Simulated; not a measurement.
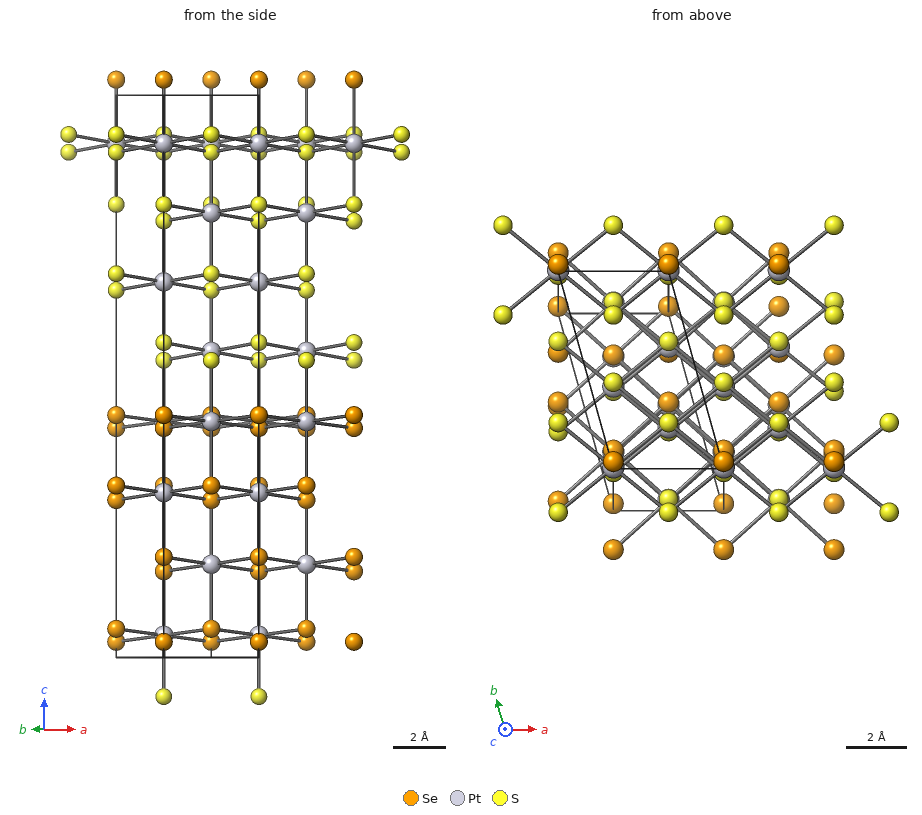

A ball-and-stick picture of a periodic stack of two materials, seen from the side and from above; the box is the simulation cell in a reduced setting, and 2×1 cells are drawn in the plane (a layer on the cell's face shows at both ends).

Describe the two parts of the stack.

PtSe2 (0 1 1) (P-3m1, 12 atoms) and PtS2 (0 1 1) (P-3m1, 12 atoms).

Give the in-plane cell and the period of the stack.

The in-plane vectors are 3.72 and 6.90 Å long, those of PtSe2, to which PtS2 is strained; the stack repeats after 22.0 Å.

The atoms and the stacking vector were relaxed with DFT r2SCAN, scalar-relativistic, plane waves, PAW, the in-plane cell held. The two parents, named as they started, are listed structures, not always the stable forms, and thin layers can change their stacking on relaxation.

The r2SCAN cell relaxation behind this (24 atoms in its input) took 20 min (wall time) on 4 threads of Intel Xeon Platinum 8259CL (Skylake/Cascade Lake), with a peak memory of 6.9 GiB. The host was shared, so the time is rough. The program was a development build.
